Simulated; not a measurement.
System: KNiF₃, space group Pm-3m (No. 221).

Structure:
```cif
data_structure
_symmetry_space_group_name_H-M 'P 1'
_symmetry_Int_Tables_number 1
_cell_length_a 4.0007
_cell_length_b 4.0007
_cell_length_c 4.0007
_cell_angle_alpha 90.000
_cell_angle_beta 90.000
_cell_angle_gamma 90.000
_cell_volume 64.03
loop_
_atom_site_label
_atom_site_type_symbol
_atom_site_fract_x
_atom_site_fract_y
_atom_site_fract_z
_atom_site_occupancy
K1 K 0.00000 0.00000 0.00000 1
Ni1 Ni 0.50000 0.50000 0.50000 1
F1 F 0.50000 0.50000 0.00000 1
F2 F 0.00000 0.50000 0.50000 1
F3 F 0.50000 0.00000 0.50000 1
```

How it was computed, with an electronic-structure code: third-order Birch-Murnaghan fit to density functional energies at scaled volumes of the given relaxed cell, shape and atoms relaxed at each volume (as far as symmetry leaves them free); energies count from the fitted minimum; plane waves with PAW datasets, Γ-centred k mesh. Level: PBEsol, collinear spin. The state reached is ferromagnetic.

- wave cutoff: 420 eV
- k mesh: 10×10×10
- occupations: Gaussian
- smearing width: 0.02 eV

What does the calculation give for the energy above the minimum, pressure and largest moment against volume? The volume takes the values 11.270, 11.654, 12.038, 12.422, 12.807, 13.191, 13.575, 14.087 Å³/atom.

A third-order Birch–Murnaghan fit gives V0 = 12.81 Å³/atom, B0 = 85.3 GPa and B′ = 4.7. The energy above the minimum is 63.2 meV/atom at volume 11.270 Å³/atom and 28.2 meV/atom at 14.087 Å³/atom; the lowest computed point is at volume 12.807 Å³/atom (0.0 meV/atom), and no other minimum shows. The pressure falls from 14.83 GPa at volume 11.270 Å³/atom to −6.46 GPa at 14.087 Å³/atom, and changes sign near 12.81 Å³/atom. The largest moment rises from 1.65 μB at volume 11.270 Å³/atom to 1.69 μB at 14.087 Å³/atom.

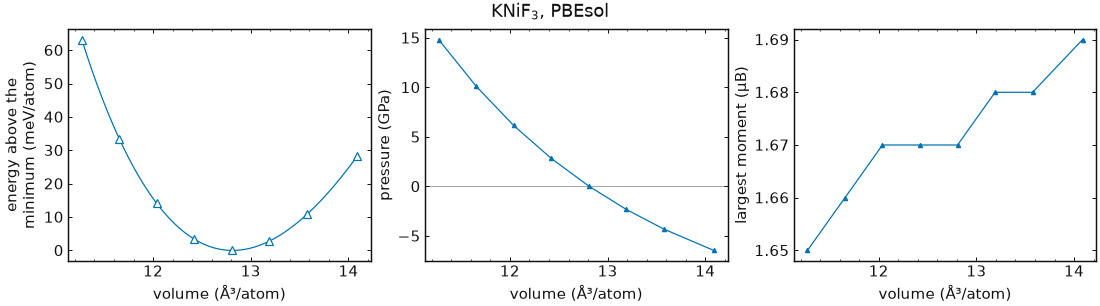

Caveats: a crossing between the sampled k points may be missed; another magnetic order may lie lower.

Wall time of the runs with 5 atoms in the input, where recorded: PBEsol single point (7 runs), 28 to 85 s each; PBEsol cell relaxation, 55 s. They ran on one thread of Arm Neoverse V2. Launch command: `dft run input.yaml --threads 1 --pin off --max-ram 2560MiB --backend cpu --events-out ev --progress --plain --runs-dir out`. The times give a sense of scale, and aren't a controlled comparison. The hosts were shared, and the program was a development build.
